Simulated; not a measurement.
## LiAl₄Ga₄N₈: nudged elastic band (part 1 of 2)

LiAl₄Ga₄N₈ (defect cell, 17 atoms in the cell), computed with DFT PBE, scalar-relativistic, plane waves, PAW, no spin polarisation.

The structure derives from a Materials Project entry. It belongs to a series of runs on one base structure; here: climbing-image band for the jump of Li by 3.16 A. Figures and captions count atoms from 1; the log counts them from 0 in places.

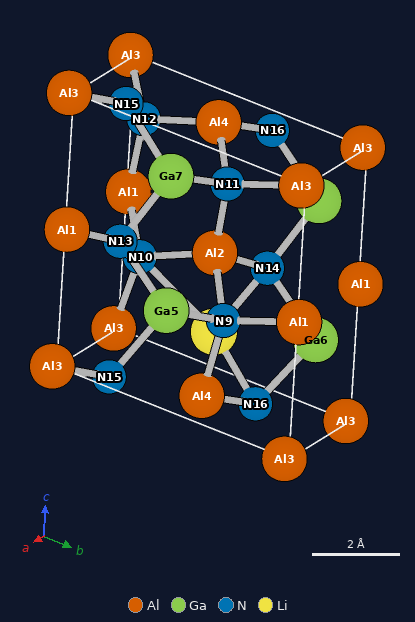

**Figure 1.** The structure as given in the input (ball-and-stick view of the cell of the calculation, seen slightly off an axis; atoms are numbered from 1 in the order of the input).

### Results in brief

```json
{"quantity": "outcome", "value": "converged"}
{"quantity": "barrier, forward", "value": "0.987 eV"}
{"quantity": "barrier, backward", "value": "0.987 eV"}
{"quantity": "electrons treated", "value": "107"}
{"quantity": "hardware", "value": "4 threads of Intel Xeon @ 2.50GHz (Skylake/Cascade Lake), 16 GiB of memory available, shared host"}
{"quantity": "wall time", "value": "96 s (CPU time 4.7 min)"}
{"quantity": "peak memory", "value": "0.86 GiB"}
```

### Notes

The cell holds an odd number of electrons but the run has no spin polarisation, so it comes out as a metal. The k-point mesh is coarse for a cell of this size, so the results may not be converged. The order of the saddle point was not checked.

### Input
```yaml
crystal:
  lattice:
    - [1.5861104019, -2.7472238026, 5.1427755772]
    - [1.5861104019, -2.7472238026, -5.1427755772]
    - [3.1722208039, 5.4944476051, 0.0]
  atoms:
    - { symbol: Al, position: [0.998257697, 0.0068597227, 0.5034260638] }
    - { symbol: Al, position: [0.5099336813, 0.5137327917, 0.5219767641] }
    - { symbol: Al, position: [0.9992455545, -0.0190087057, -0.0054836563] }
    - { symbol: Al, position: [0.5152141061, 0.4969596537, -0.0054866763] }
    - { symbol: Ga, position: [0.8991707886, 0.4206418924, 0.3333348556] }
    - { symbol: Ga, position: [0.4143794104, 0.9358540962, 0.333331811] }
    - { symbol: Ga, position: [0.9155765622, 0.4097665249, 0.823650518] }
    - { symbol: Ga, position: [0.4222044115, 0.915824173, 0.8363393211] }
    - { symbol: "N", position: [0.7112769867, 0.6167869363, 0.3373215417] }
    - { symbol: "N", position: [0.2222240077, 0.1277385108, 0.3373226649] }
    - { symbol: "N", position: [0.7336788949, 0.6037449828, 0.8357311449] }
    - { symbol: "N", position: [0.2284067064, 0.1098044099, 0.8365220761] }
    - { symbol: "N", position: [0.8101622482, 0.1869454678, 0.4954210581] }
    - { symbol: "N", position: [0.3102950992, 0.6888493706, 0.497452838] }
    - { symbol: "N", position: [0.824112318, 0.1797912908, -0.0011890477] }
    - { symbol: "N", position: [0.3207121417, 0.676386918, -0.0011909821] }
    - { symbol: Li, position: [0.2181528044, 0.4577847188, 0.1742458576] }
basis:
  ecutwfc: 420
  xc_grid: 2
kpoints:
  mp_grid: { grid: [2, 2, 2], shift: [0.5, 0.5, 0.5] }
hamiltonian:
  xc: pbe
scf:
  occupations: { method: gaussian, width: 0.02 }
output:
  forces: true
neb:
  images: 3
  f_tol: 0.05
  max_iterations: 70
  order_check: false
  final_atoms:
    - { symbol: Al, position: [1.0082439723, 0.0120430828, 0.5219767641] }
    - { symbol: Al, position: [0.4965663411, 0.5051683668, 0.5034260638] }
    - { symbol: Al, position: [1.0135250494, -0.0047292108, -0.0054836563] }
    - { symbol: Al, position: [0.49755367, 0.4792992176, -0.0054866763] }
    - { symbol: Ga, position: [0.9126929633, 0.4341640671, 0.3333348556] }
    - { symbol: Ga, position: [0.3974777148, 0.9189524006, 0.333331811] }
    - { symbol: Ga, position: [0.9205151482, 0.4141349096, 0.8363393211] }
    - { symbol: Ga, position: [0.4138839931, 0.9080739558, 0.823650518] }
    - { symbol: "N", position: [0.7205346053, 0.6260445549, 0.3373215417] }
    - { symbol: "N", position: [0.2095841541, 0.1150986572, 0.3373226649] }
    - { symbol: "N", position: [0.7267176663, 0.6081153697, 0.8365220761] }
    - { symbol: "N", position: [0.2319861621, 0.10205225, 0.8357311449] }
    - { symbol: "N", position: [0.8086034675, 0.1871577388, 0.497452838] }
    - { symbol: "N", position: [0.3084755903, 0.6852588099, 0.4954210581] }
    - { symbol: "N", position: [0.8190196615, 0.1746986343, -0.0011890477] }
    - { symbol: "N", position: [0.3224220999, 0.6780968762, -0.0011909821] }
    - { symbol: Li, position: [0.7164611388, 0.9560930533, 0.1742458576] }
```

Launched with:
```bash
dft run input.yaml --threads 4 --pin off --max-ram 8192MiB --backend cpu --events-out ev --progress --plain --runs-dir out
```

### The program's output
```
Warning: neb: disabling space-group detection — the band's intermediate images generally break the endpoint symmetry, so no spatial operation reduces the k-mesh or symmetrises the density, except that a semilocal band can use its path's symmetry ahead of convergence; time reversal is kept, so that k and −k are solved as one point where they differ and the mesh holds both, and exact exchange and, on two spinor components, a DFT+U term hold to it where the run has them: on two components no moment then forms, and a state that bears one, which a typed moment (crystal.atoms[].spin; refused beside efield: under a hybrid functional) reaches, can lie lower, under hf by electronvolts; crystal.symmetry.detect: false (a key that needs symmetry detection or time reversal refuses this as the deck is read) with time_reversal: false beside it drops time reversal too
Engine: dft, x86_64-unknown-linux-gnu
Pseudopotentials: kind: paw
Pseudopotential: Al, paw, valence charge 3, recommended cutoff 420 eV (normal), Al.paw
Pseudopotential: Ga, paw, valence charge 13, recommended cutoff 420 eV (normal), Ga.paw
Pseudopotential: N, paw, valence charge 5, recommended cutoff 420 eV (normal), N.paw
Pseudopotential: Li, paw, valence charge 3, recommended cutoff 420 eV (normal), Li.paw
Functional definition: PBE
  parameter kappa = 0.804
  parameter beta = 0.06672455060314922
  exchange = pbe_x(kappa = kappa, mu = beta*pi^2/3)
  correlation = pbe_c(beta = beta)
parallel-image band execution: 2 concurrent image workers
NEB image 0
Crystal: 17 atoms, lattice volume = 179.273 Å³
Basis set: ecut = 420 eV, 3525 PW (Γ), exchange–correlation on 90×90×90 points (8 copies of the dense FFT grid, shifted against one another)
Bands: 71, of which v1, the nominal top of the filled ones, is band 54 counted from 1 (53 counted from 0)
Symmetry: 1 space group operations
k-points: 4 of 8 (time reversal used)
Non-local potential: Al, projectors of the file, l = 0: 2, l = 1: 2, l = 2: 1
Non-local potential: Ga, projectors of the file, l = 0: 2, l = 1: 2, l = 2: 3, l = 3: 1
Non-local potential: N, projectors of the file, l = 0: 2, l = 1: 2, l = 2: 1
Non-local potential: Li, projectors of the file, l = 0: 3, l = 1: 2, l = 2: 1
PAW form: soft (Blöchl's): semilocal exchange-correlation on the pseudo side does not see the compensation charge
PAW one-centre angular grid: Al, 110 points (default); XC on 64 Gauss nodes
PAW one-centre angular grid: Ga, 590 points (default); XC on 64 Gauss nodes
PAW one-centre angular grid: N, 110 points (default); XC on 64 Gauss nodes
PAW one-centre angular grid: Li, 110 points (default); XC on 64 Gauss nodes
Initial density: superposition of atomic densities (neutral atoms: chi_scale 0, normalization atom), corrected by the library's trained network
Initial wavefunctions: pseudopotential atomic-orbital guess
Functional: x = pbe(κ = 0.804, μ = 0.2195149727645171), c = pbe(β = 0.06672455060314922)
SCF iter   1: F=—  HF=-20569.936656 eV  |F-HF|=—  |Δ(HF+E_count)|=         —  Δρ=6.34e-3  dr2=9.62e-2  ethr=1.77e-3  ⟨swp⟩=6.0  Hψ=1252  notcnv=0  defer=13
preconditioner: auto → Resta (q_TF=auto, 2.503 Å⁻¹)  ε∞=4.3  [insulator: Δε(μ)=0.191 eV  Ē_g=15.547 eV  σ=0.020 eV  W_gap=1.00  n_scr=46 (ndim 8)  ℏωp=28.4 eV  f_vac=0.000  D(μ)=0.00/eV (n_scr^D=0)  ε∞_Penn≈4.3]
SCF iter   2: F=—  HF=-20569.919157 eV  |F-HF|=—  |Δ(HF+E_count)|=   1.75e-2  Δρ=3.35e-3  dr2=2.58e-2  ethr=8.99e-5  ⟨swp⟩=2.0  Hψ=359  notcnv=0  defer=40
SCF iter   3: F=—  HF=-20569.914830 eV  |F-HF|=—  |Δ(HF+E_count)|=   4.33e-3  Δρ=1.39e-3  dr2=5.72e-3  ethr=2.41e-5  ⟨swp⟩=2.0  Hψ=372  notcnv=0  defer=40
SCF iter   4: F=—  HF=-20569.913897 eV  |F-HF|=—  |Δ(HF+E_count)|=   9.32e-4  Δρ=4.28e-4  dr2=3.89e-4  ethr=5.34e-6  ⟨swp⟩=2.0  Hψ=371  notcnv=0  defer=40
SCF iter   5: F=—  HF=-20569.913906 eV  |F-HF|=—  |Δ(HF+E_count)|=   8.64e-6  Δρ=1.54e-4  dr2=4.37e-5  ethr=3.64e-7  ⟨swp⟩=2.0  Hψ=444  notcnv=0  defer=40
SCF iter   6: F=—  HF=-20569.914073 eV  |F-HF|=—  |Δ(HF+E_count)|=   1.67e-4  Δρ=6.44e-5  dr2=6.48e-6  ethr=4.09e-8  ⟨swp⟩=2.0  Hψ=433  notcnv=0  defer=40
SCF iter   7: F=—  HF=-20569.914073 eV  |F-HF|=—  |Δ(HF+E_count)|=   5.45e-7  Δρ=2.08e-5  dr2=7.56e-7  ethr=6.06e-9  ⟨swp⟩=2.0  Hψ=439  notcnv=0  defer=40
SCF iter   8: F=—  HF=-20569.914073 eV  |F-HF|=—  |Δ(HF+E_count)|=   1.97e-7  Δρ=7.99e-6  dr2=1.12e-7  ethr=7.06e-10  ⟨swp⟩=2.0  Hψ=452  notcnv=0  defer=40
SCF iter   9: F=-20569.914073 eV  HF=-20569.914073 eV  |F-HF|=9.86e-10  |Δ(HF+E_count)|=   2.24e-9  Δρ=2.38e-6  dr2=1.06e-8  ethr=9.35e-11  ⟨swp⟩=4.0  Hψ=842  notcnv=0
SCF 1 converged in 9 iterations: F = -20569.914073 eV  dr2 = 1.06e-8
  greatest PAW one-centre occupation: 1.000 electrons in one spin orbital (limit 2), on the Li atom at site 16 (counted from 0), in its partial waves of l = 0
NSCF: frozen V_eff on 4 k-points
NEB image 4
SCF iter   1: F=—  HF=-20569.936663 eV  |F-HF|=—  |Δ(HF+E_count)|=         —  Δρ=6.35e-3  dr2=9.63e-2  ethr=1.77e-3  ⟨swp⟩=6.0  Hψ=1252  notcnv=0  defer=13
SCF iter   2: F=—  HF=-20569.919151 eV  |F-HF|=—  |Δ(HF+E_count)|=   1.75e-2  Δρ=3.35e-3  dr2=2.58e-2  ethr=9.00e-5  ⟨swp⟩=2.0  Hψ=359  notcnv=0  defer=40
SCF iter   3: F=—  HF=-20569.914830 eV  |F-HF|=—  |Δ(HF+E_count)|=   4.32e-3  Δρ=1.40e-3  dr2=5.74e-3  ethr=2.41e-5  ⟨swp⟩=2.0  Hψ=372  notcnv=0  defer=40
SCF iter   4: F=—  HF=-20569.913895 eV  |F-HF|=—  |Δ(HF+E_count)|=   9.35e-4  Δρ=4.27e-4  dr2=3.90e-4  ethr=5.36e-6  ⟨swp⟩=2.0  Hψ=371  notcnv=0  defer=40
SCF iter   5: F=—  HF=-20569.913895 eV  |F-HF|=—  |Δ(HF+E_count)|=   6.61e-8  Δρ=1.54e-4  dr2=4.37e-5  ethr=3.64e-7  ⟨swp⟩=2.0  Hψ=444  notcnv=0  defer=40
SCF iter   6: F=—  HF=-20569.914073 eV  |F-HF|=—  |Δ(HF+E_count)|=   1.77e-4  Δρ=6.43e-5  dr2=6.47e-6  ethr=4.09e-8  ⟨swp⟩=2.0  Hψ=433  notcnv=0  defer=40
SCF iter   7: F=—  HF=-20569.914073 eV  |F-HF|=—  |Δ(HF+E_count)|=   5.58e-7  Δρ=2.07e-5  dr2=7.54e-7  ethr=6.05e-9  ⟨swp⟩=2.0  Hψ=439  notcnv=0  defer=40
SCF iter   8: F=—  HF=-20569.914073 eV  |F-HF|=—  |Δ(HF+E_count)|=   1.98e-7  Δρ=7.96e-6  dr2=1.11e-7  ethr=7.05e-10  ⟨swp⟩=2.0  Hψ=452  notcnv=0  defer=40
SCF iter   9: F=-20569.914073 eV  HF=-20569.914073 eV  |F-HF|=9.60e-10  |Δ(HF+E_count)|=   2.30e-9  Δρ=2.38e-6  dr2=1.05e-8  ethr=9.35e-11  ⟨swp⟩=4.0  Hψ=842  notcnv=0
SCF 2 converged in 9 iterations: F = -20569.914073 eV  dr2 = 1.05e-8
[... from here on the iterations of each SCF are left out, up to the last one ...]
NSCF: frozen V_eff on 4 k-points
NEB end point (image 0): max|allowed force component| = 3.544e-3 eV/Å (the criterion of neb.relax_end_points is 1.000e-2)
NEB end point (image 4): max|allowed force component| = 3.544e-3 eV/Å (the criterion of neb.relax_end_points is 1.000e-2)
NEB image 1
preconditioner: auto → Resta (q_TF=auto, 2.503 Å⁻¹)  ε∞=4.4  [insulator: Δε(μ)=0.190 eV  Ē_g=15.519 eV  σ=0.020 eV  W_gap=1.00  n_scr=46 (ndim 8)  ℏωp=28.4 eV  f_vac=0.000  D(μ)=0.00/eV (n_scr^D=0)  ε∞_Penn≈4.4]
SCF 3 converged in 8 iterations: F = -20566.661936 eV  dr2 = 1.69e-8
NEB image 2
preconditioner: auto → Resta (q_TF=auto, 2.503 Å⁻¹)  ε∞=4.4  [insulator: Δε(μ)=0.116 eV  Ē_g=15.477 eV  σ=0.020 eV  W_gap=1.00  n_scr=46 (ndim 8)  ℏωp=28.4 eV  f_vac=0.000  D(μ)=0.01/eV (n_scr^D=0)  ε∞_Penn≈4.4]
SCF 4 converged in 8 iterations: F = -20560.002633 eV  dr2 = 3.49e-8
NEB image 3
preconditioner: auto → Resta (q_TF=auto, 2.503 Å⁻¹)  ε∞=4.4  [insulator: Δε(μ)=0.187 eV  Ē_g=15.519 eV  σ=0.020 eV  W_gap=1.00  n_scr=46 (ndim 8)  ℏωp=28.4 eV  f_vac=0.000  D(μ)=0.00/eV (n_scr^D=0)  ε∞_Penn≈4.4]
SCF 5 converged in 8 iterations: F = -20566.661937 eV  dr2 = 1.68e-8
NEB iter   1: max|band force component| = 2.245e1 eV/Å  barrier→ = 9.9114 eV  barrier← = 9.9114 eV  Δτ_max = 0.1524 Å  (42 SCF iters)
NEB image 1
Initial density: handed on by an earlier stage of this run
Initial wavefunctions: those handed on with the density
preconditioner: auto → Resta (q_TF=auto, 2.503 Å⁻¹)  ε∞=4.4  [insulator: Δε(μ)=0.194 eV  Ē_g=15.509 eV  σ=0.020 eV  W_gap=1.00  n_scr=46 (ndim 8)  ℏωp=28.4 eV  f_vac=0.000  D(μ)=0.00/eV (n_scr^D=0)  ε∞_Penn≈4.4]
SCF 6 converged in 8 iterations: F = -20567.993590 eV  dr2 = 1.98e-8
NEB image 2
preconditioner: auto → Resta (q_TF=auto, 2.503 Å⁻¹)  ε∞=4.4  [insulator: Δε(μ)=0.175 eV  Ē_g=15.513 eV  σ=0.020 eV  W_gap=1.00  n_scr=46 (ndim 8)  ℏωp=28.4 eV  f_vac=0.000  D(μ)=0.00/eV (n_scr^D=0)  ε∞_Penn≈4.4]
SCF 7 converged in 9 iterations: F = -20564.815033 eV  dr2 = 1.02e-8
NEB image 3
SCF 8 converged in 8 iterations: F = -20567.993592 eV  dr2 = 1.98e-8
NEB iter   2: max|band force component| = 1.079e1 eV/Å  barrier→ = 5.0990 eV  barrier← = 5.0990 eV  Δτ_max = 0.1899 Å  (25 SCF iters)
[... from here on the SCF iterations and repeated set-up lines of each step are left out, up to the last step ...]
NEB image 1
SCF 9 converged in 8 iterations: F = -20568.830783 eV  dr2 = 3.51e-8
NEB image 2
SCF 10 converged in 9 iterations: F = -20567.451749 eV  dr2 = 1.25e-8
NEB image 3
SCF 11 converged in 8 iterations: F = -20568.830785 eV  dr2 = 3.51e-8
NEB iter   3: max|band force component| = 5.234e0 eV/Å  barrier→ = 2.4623 eV  barrier← = 2.4623 eV  Δτ_max = 0.1581 Å  (25 SCF iters)
NEB image 1
SCF 12 converged in 7 iterations: F = -20568.957269 eV  dr2 = 2.64e-8
NEB image 2
SCF 13 converged in 8 iterations: F = -20568.311315 eV  dr2 = 3.17e-8
NEB image 3
SCF 14 converged in 7 iterations: F = -20568.957270 eV  dr2 = 2.65e-8
NEB iter   4: max|band force component| = 2.305e0 eV/Å  barrier→ = 1.6028 eV  barrier← = 1.6028 eV  Δτ_max = 0.1108 Å  (22 SCF iters)
NEB image 1
SCF 15 converged in 7 iterations: F = -20568.984657 eV  dr2 = 9.21e-9
NEB image 2
SCF 16 converged in 7 iterations: F = -20568.615223 eV  dr2 = 3.96e-8
NEB image 3
SCF 17 converged in 7 iterations: F = -20568.984657 eV  dr2 = 9.10e-9
NEB iter   5: max|band force component| = 9.787e-1 eV/Å  barrier→ = 1.2989 eV  barrier← = 1.2989 eV  Δτ_max = 0.1241 Å  (21 SCF iters)
NEB image 1
SCF 18 converged in 9 iterations: F = -20569.004119 eV  dr2 = 4.05e-8
NEB image 2
SCF 19 converged in 8 iterations: F = -20568.788365 eV  dr2 = 7.62e-9
NEB image 3
SCF 20 converged in 9 iterations: F = -20569.004120 eV  dr2 = 4.04e-8
NEB iter   6: max|band force component| = 7.964e-1 eV/Å  barrier→ = 1.1257 eV  barrier← = 1.1257 eV  Δτ_max = 0.1925 Å  (26 SCF iters)
NEB image 1
SCF 21 converged in 8 iterations: F = -20569.064452 eV  dr2 = 3.84e-8
NEB image 2
SCF 22 converged in 8 iterations: F = -20568.873298 eV  dr2 = 2.45e-8
NEB image 3
SCF 23 converged in 8 iterations: F = -20569.064453 eV  dr2 = 3.83e-8
NEB iter   7: max|band force component| = 7.631e-1 eV/Å  barrier→ = 1.0408 eV  barrier← = 1.0408 eV  Δτ_max = 0.0975 Å  (24 SCF iters)
NEB image 1
SCF 24 converged in 7 iterations: F = -20569.113025 eV  dr2 = 2.61e-8
NEB image 2
SCF 25 converged in 8 iterations: F = -20568.852235 eV  dr2 = 1.30e-8
NEB image 3
SCF 26 converged in 7 iterations: F = -20569.113027 eV  dr2 = 2.75e-8
NEB iter   8: max|band force component| = 1.139e0 eV/Å  barrier→ = 1.0618 eV  barrier← = 1.0618 eV  Δτ_max = 0.0491 Å  (22 SCF iters)
NEB image 1
SCF 27 converged in 7 iterations: F = -20569.133128 eV  dr2 = 7.29e-9
NEB image 2
SCF 28 converged in 7 iterations: F = -20568.930349 eV  dr2 = 3.42e-8
NEB image 3
SCF 29 converged in 7 iterations: F = -20569.133129 eV  dr2 = 7.35e-9
NEB iter   9: max|band force component| = 3.021e-1 eV/Å  barrier→ = 0.9837 eV  barrier← = 0.9837 eV  CI = image 2  Δτ_max = 0.0495 Å  (21 SCF iters)
NEB image 1
SCF 30 converged in 7 iterations: F = -20569.175980 eV  dr2 = 1.99e-8
NEB image 2
SCF 31 converged in 7 iterations: F = -20568.928856 eV  dr2 = 4.24e-9
NEB image 3
SCF 32 converged in 7 iterations: F = -20569.130545 eV  dr2 = 1.96e-8
NEB iter  10: max|band force component| = 2.699e-1 eV/Å  barrier→ = 0.9852 eV  barrier← = 0.9852 eV  CI = image 2  Δτ_max = 0.0495 Å  (21 SCF iters)
NEB image 1
SCF 33 converged in 6 iterations: F = -20569.205702 eV  dr2 = 6.90e-8
NEB image 2
SCF 34 converged in 7 iterations: F = -20568.923942 eV  dr2 = 8.71e-9
NEB image 3
SCF 35 converged in 6 iterations: F = -20569.113866 eV  dr2 = 6.01e-8
NEB iter  11: max|band force component| = 2.445e-1 eV/Å  barrier→ = 0.9901 eV  barrier← = 0.9901 eV  CI = image 2  Δτ_max = 0.0988 Å  (19 SCF iters)
NEB image 1
SCF 36 converged in 6 iterations: F = -20569.260831 eV  dr2 = 9.90e-8
NEB image 2
SCF 37 converged in 7 iterations: F = -20568.910676 eV  dr2 = 3.15e-8
NEB image 3
SCF 38 converged in 7 iterations: F = -20569.085723 eV  dr2 = 1.63e-8
NEB iter  12: max|band force component| = 3.206e-1 eV/Å  barrier→ = 1.0034 eV  barrier← = 1.0034 eV  CI = image 2  Δτ_max = 0.1197 Å  (20 SCF iters)
NEB image 1
SCF 39 converged in 7 iterations: F = -20569.328625 eV  dr2 = 1.07e-8
NEB image 2
SCF 40 converged in 7 iterations: F = -20568.901742 eV  dr2 = 5.56e-8
NEB image 3
SCF 41 converged in 6 iterations: F = -20569.060105 eV  dr2 = 9.91e-8
NEB iter  13: max|band force component| = 2.122e-1 eV/Å  barrier→ = 1.0123 eV  barrier← = 1.0123 eV  CI = image 2  Δτ_max = 0.0917 Å  (20 SCF iters)
NEB image 1
SCF 42 converged in 6 iterations: F = -20569.380340 eV  dr2 = 8.35e-8
NEB image 2
SCF 43 converged in 7 iterations: F = -20568.908165 eV  dr2 = 2.38e-8
NEB image 3
SCF 44 converged in 6 iterations: F = -20569.045082 eV  dr2 = 3.22e-8
NEB iter  14: max|band force component| = 1.539e-1 eV/Å  barrier→ = 1.0059 eV  barrier← = 1.0059 eV  CI = image 2  Δτ_max = 0.0822 Å  (19 SCF iters)
NEB image 1
SCF 45 converged in 6 iterations: F = -20569.335385 eV  dr2 = 5.52e-8
NEB image 2
SCF 46 converged in 7 iterations: F = -20568.916985 eV  dr2 = 2.33e-8
NEB image 3
SCF 47 converged in 6 iterations: F = -20569.069184 eV  dr2 = 4.96e-8
NEB iter  15: max|band force component| = 1.285e-1 eV/Å  barrier→ = 0.9971 eV  barrier← = 0.9971 eV  CI = image 2  Δτ_max = 0.0579 Å  (19 SCF iters)
NEB image 1
SCF 48 converged in 6 iterations: F = -20569.367904 eV  dr2 = 2.16e-8
NEB image 2
SCF 49 converged in 7 iterations: F = -20568.918865 eV  dr2 = 1.07e-8
NEB image 3
SCF 50 converged in 6 iterations: F = -20569.056938 eV  dr2 = 1.47e-8
NEB iter  16: max|band force component| = 1.258e-1 eV/Å  barrier→ = 0.9952 eV  barrier← = 0.9952 eV  CI = image 2  Δτ_max = 0.0180 Å  (19 SCF iters)
NEB image 1
SCF 51 converged in 6 iterations: F = -20569.373130 eV  dr2 = 2.66e-9
NEB image 2
SCF 52 converged in 6 iterations: F = -20568.923313 eV  dr2 = 4.79e-8
NEB image 3
SCF 53 converged in 6 iterations: F = -20569.058712 eV  dr2 = 4.94e-10
NEB iter  17: max|band force component| = 7.685e-2 eV/Å  barrier→ = 0.9908 eV  barrier← = 0.9908 eV  CI = image 2  Δτ_max = 0.0250 Å  (18 SCF iters)
NEB image 1
SCF 54 converged in 6 iterations: F = -20569.388801 eV  dr2 = 2.30e-8
NEB image 2
SCF 55 converged in 6 iterations: F = -20568.926141 eV  dr2 = 7.37e-8
NEB image 3
SCF 56 converged in 6 iterations: F = -20569.056365 eV  dr2 = 6.18e-9
NEB iter  18: max|band force component| = 5.446e-2 eV/Å  barrier→ = 0.9879 eV  barrier← = 0.9879 eV  CI = image 2  Δτ_max = 0.0151 Å  (18 SCF iters)
NEB image 1
preconditioner: auto → Resta (q_TF=auto, 2.503 Å⁻¹)  ε∞=4.4  [insulator: Δε(μ)=0.197 eV  Ē_g=15.437 eV  σ=0.020 eV  W_gap=1.00  n_scr=46 (ndim 8)  ℏωp=28.4 eV  f_vac=0.000  D(μ)=0.00/eV (n_scr^D=0)  ε∞_Penn≈4.4]
SCF 57 converged in 6 iterations: F = -20569.390496 eV  dr2 = 4.52e-9
```
